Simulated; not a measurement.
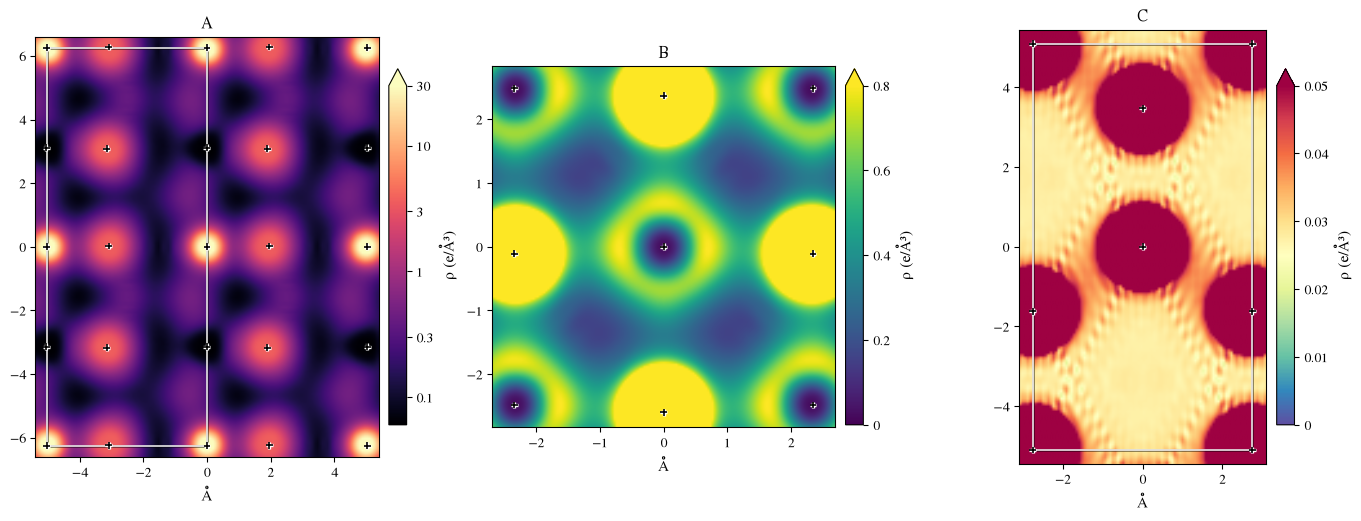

The valence pseudo-density of 3 systems, each on a plane through atoms (crosses mark nuclei in the plane).

Level of theory: DFT PBEsol, scalar-relativistic, plane waves, PAW.

System 1: Na2Au, the (110) plane of the conventional cell. Space group I4/mcm.

```xyz
12
Lattice="7.2091 0.0000 0.0000 0.0000 7.2091 0.0000 0.0000 0.0000 5.5114" Properties=species:S:1:pos:R:3 pbc="T T T"
Na    4.8327    1.2281    0.0000
Na    1.2281    4.8327    2.7557
Na    2.3764    1.2281    2.7557
Na    5.9810    4.8327    0.0000
Na    2.3764    5.9810    0.0000
Na    5.9810    2.3764    2.7557
Na    1.2281    2.3764    0.0000
Na    4.8327    5.9810    2.7557
Au    0.0000    0.0000    4.1336
Au    3.6046    3.6046    1.3779
Au    0.0000    0.0000    1.3779
Au    3.6046    3.6046    4.1336
```

System 2: GaP, the (001) plane of the conventional cell. Space group Cmcm; computed pressure about 31 GPa in this cell.

System 3: Al3GaN4, the (110) plane of the conventional cell. Space group Cmc2₁; a generated structure, not necessarily the stable one.

```cif
data_structure
_symmetry_space_group_name_H-M 'P 1'
_symmetry_Int_Tables_number 1
_cell_length_a 6.2597
_cell_length_b 10.8371
_cell_length_c 5.0426
_cell_angle_alpha 90.000
_cell_angle_beta 90.000
_cell_angle_gamma 90.000
_cell_volume 342.08
loop_
_atom_site_label
_atom_site_type_symbol
_atom_site_fract_x
_atom_site_fract_y
_atom_site_fract_z
_atom_site_occupancy
Ga1 Ga 0.50000 0.58426 0.00087 1
Ga2 Ga 0.00000 0.08426 0.00087 1
Al1 Al 0.74835 0.83311 0.99983 1
Al2 Al 0.24835 0.33311 0.99983 1
Al3 Al 0.00000 0.58312 0.99953 1
Al4 Al 0.50000 0.08312 0.99953 1
Al5 Al 0.25165 0.83311 0.99983 1
Al6 Al 0.75165 0.33311 0.99983 1
Ga3 Ga 0.00000 0.91574 0.50087 1
Ga4 Ga 0.50000 0.41574 0.50087 1
Al7 Al 0.75165 0.66689 0.49983 1
Al8 Al 0.25165 0.16689 0.49983 1
Al9 Al 0.50000 0.91688 0.49953 1
Al10 Al 0.00000 0.41688 0.49953 1
Al11 Al 0.24835 0.66689 0.49983 1
Al12 Al 0.74835 0.16689 0.49983 1
N1 N 0.50000 0.58664 0.38803 1
N2 N 0.00000 0.08664 0.38803 1
N3 N 0.74434 0.83163 0.37666 1
N4 N 0.24434 0.33163 0.37666 1
N5 N 0.00000 0.58310 0.37858 1
N6 N 0.50000 0.08310 0.37858 1
N7 N 0.25566 0.83163 0.37666 1
N8 N 0.75566 0.33163 0.37666 1
N9 N 0.00000 0.91336 0.88803 1
N10 N 0.50000 0.41336 0.88803 1
N11 N 0.75566 0.66837 0.87666 1
N12 N 0.25566 0.16837 0.87666 1
N13 N 0.50000 0.91690 0.87858 1
N14 N 0.00000 0.41690 0.87858 1
N15 N 0.24434 0.66837 0.87666 1
N16 N 0.74434 0.16837 0.87666 1
```

### Match each panel to its system.

Panel A is system 3, Al3GaN4: the plane holds Ga, Al and N. Al–N (1.90 Å): ρ at the midpoint is about 0.67 e/Å³. Panel B is system 2, GaP: the plane holds P and Ga. Ga–P (2.34 Å): the density is about 0.54 e/Å³ at the midpoint. Panel C is system 1, Na2Au: the plane holds Na. Na–Na (3.20 Å): ρ is about 0.04 e/Å³ halfway.

Cost: 3 timed runs behind this (PBEsol cell relaxation; inputs of 6 to 16 atoms) took 31 s to 2.2 min of wall time each, on 2 to 4 threads of Arm Neoverse N1 or Arm Neoverse V2. Launch command of the longest: `dft run input.yaml --threads 4 --pin off --max-ram 10240MiB --backend cpu --events-out ev --progress --plain --runs-dir out`. The hosts were shared, so the times are rough. The program was a development build.
